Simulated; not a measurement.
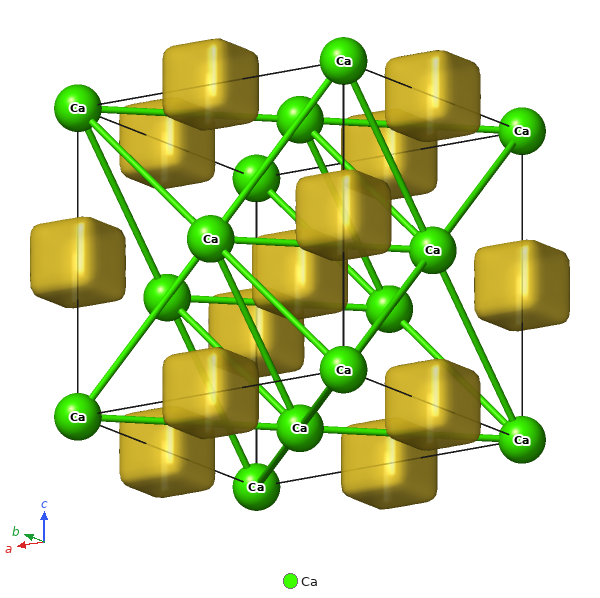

The picture shows: Ca. Isosurface of the electron localisation function at 0.65 (yellow), seen at an oblique angle. Only the valence region is drawn (cores and ρ < 0.01 e/Å³ removed). Sticks mark near contacts.

Space group Fm-3m (the run itself found I4/mmm).

Theory: DFT r2SCAN, scalar-relativistic, plane waves, PAW.

### Where are the electrons localised?

The ELF exceeds this value in four pockets between the atoms, centred on no nucleus (multi-centre or interstitial), counted in one cell of 4 atoms. Any copies at cell faces, edges or corners count once. There are no localised bonds or lone pairs at this value.

Values along some short contacts:
Ca–Ca (3.99 Å): the ELF is about 0.40 at the midpoint; no localised pair shows between them.

Time and hardware: a run of the r2SCAN single point behind this took 24 s of wall time on one thread of Arm Neoverse V1, with a peak memory of 0.54 GiB. The host was shared with other jobs. The program was a development build.
